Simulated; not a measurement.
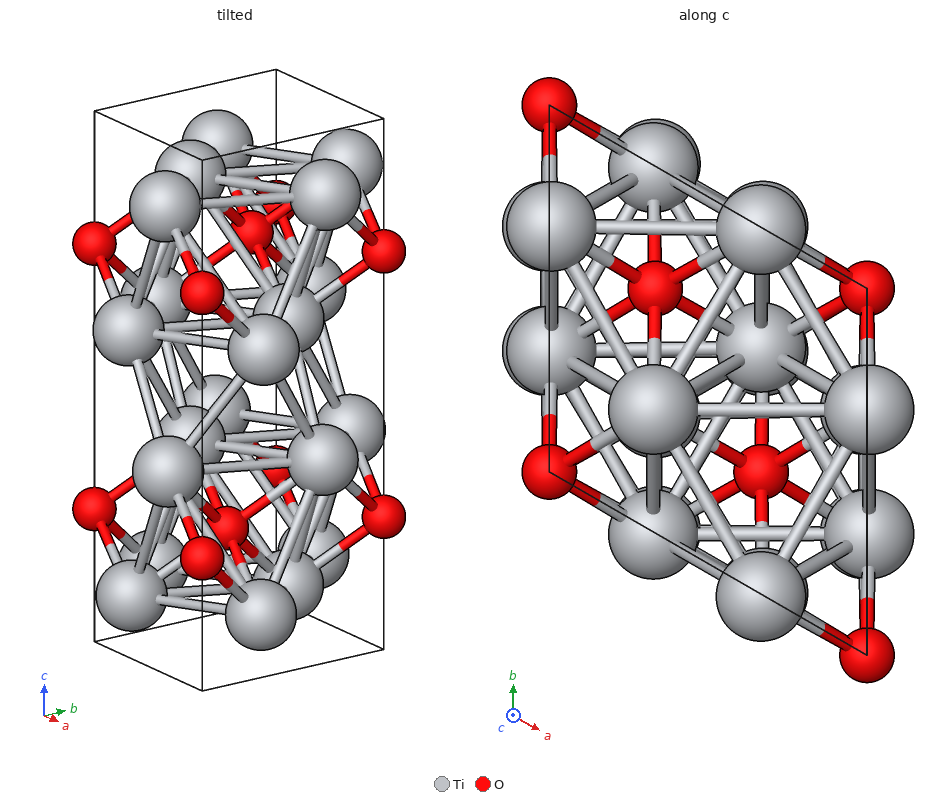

We look at a ball-and-stick model of the crystal slightly off an axis and along the c axis. Atoms at the boundary of the conventional unit cell (the box) are drawn once for each face, edge or corner they touch. Cell: a = 5.133 Å, b = 5.133 Å, c = 9.468 Å, α = 90.00°, β = 90.00°, γ = 120.00°.

Formula: Ti3O. Space group: P-31c (No. 163). Lattice: primitive hexagonal. It has 16 atoms to the cell (12 Ti, 4 O). Within bonding distance, the neighbour counts come to Ti 14 and O 6.

Its origin is a structure as deposited in the Crystallography Open Database. Earlier steps of the study, as a rule a relaxation of our own, may have changed the cell and positions, so they can lie some per cent off the listed ones. The program was used for an electronic-structure calculation on it.

Time and hardware: the r2SCAN single point behind this (16 atoms in its input) took 5 min of wall time on 4 threads of Intel Xeon at 2.5 GHz (Skylake/Cascade Lake), with a peak memory of 4.2 GiB. The host was shared with other jobs. The program was a development build.
